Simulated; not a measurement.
The structure in question:

```
CELL_PARAMETERS angstrom
2.86000 0.00000 0.00000
0.00000 2.86000 0.00000
0.00000 0.00000 2.86000
ATOMIC_POSITIONS crystal
Na 0.00000 0.00000 0.00000
Cl 0.50000 0.50000 0.50000
```

Q: Say what kind of structure these coordinates give.

A: Formula: NaCl. The symmetry is that of Pm-3m (No. 221), on a primitive cubic lattice. It belongs to the family called caesium chloride (CsCl, B2) type. Cell content 1 Na, 1 Cl; Z = 1. The Na atoms are each bonded to eight Cl in a cubic arrangement at 2.48 Å. Each Cl is bonded to eight Na in a cubic arrangement at 2.48 Å. The bonds build a three-dimensional framework.

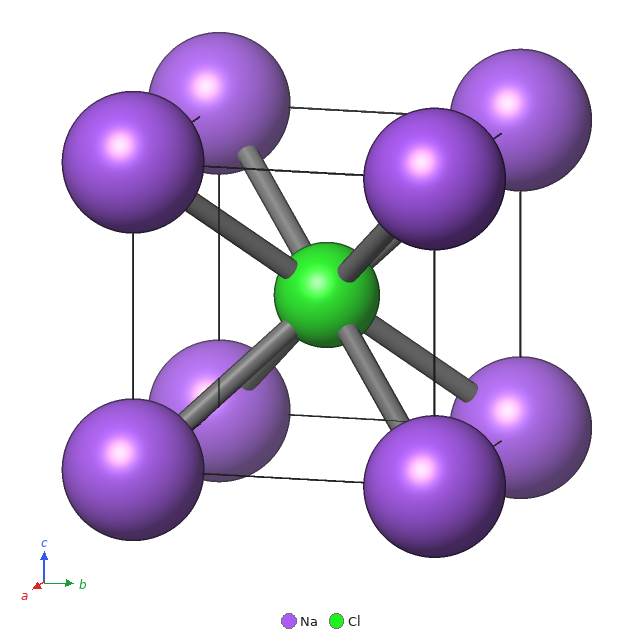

Ball-and-stick drawing of the structure, looking slightly off an axis. The frame is the conventional unit cell; atoms at its boundary are shown with their periodic copies. Colours: sodium purple, chlorine green.

The starting point was a structure as deposited in the Crystallography Open Database. Earlier steps of the study may have refined or changed the cell and positions. It went into a calculation with the program.

At this level of theory the cell isn't at rest (compressed, at 59 GPa), so its distances can differ from those at equilibrium, the more so the softer the solid.

The run behind this (2 atoms in its input) needed 5 s of wall time on one thread (processor not recorded). The program was a development build.
